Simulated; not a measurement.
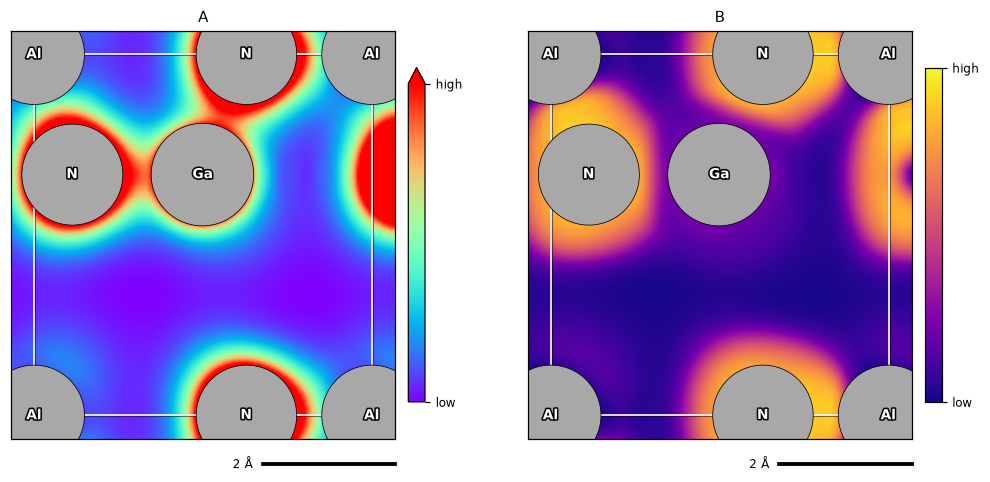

AlGaN2: 2 fields on the (110) plane of the conventional cell, with unlabelled colour scales. Grey discs cover the atomic cores.

Space group P3m1; a cell that goes back to a database of computed crystals (as listed there, or changed since), not necessarily the ambient phase; started from the database structure prototype, which need not be the ambient phase.

Level of theory: DFT, HSE06, plane waves, PAW.

Match the panels to the quantities (electron localisation function and valence pseudo-density).

Answer. Panel A: valence pseudo-density. Panel B: electron localisation function. From the grid: Al–N (1.89 Å): ρ at the midpoint is about 0.7 e/Å³; the ELF peaks at about 0.90 between the atoms, as expected for a polar covalent bond. Ga–N (1.93 Å): ρ is about 0.76 e/Å³ halfway; the ELF peaks at about 0.85 in the valence shell of N, 0.7 Å from its nucleus, and is about 0.50 at the midpoint.

Timing: the HSE06 single point behind this (4 atoms in its input) took 17 s of wall time on 4 threads of Arm Neoverse N1, with a peak memory of 0.84 GiB. The host was shared with other jobs. The program was a development build.
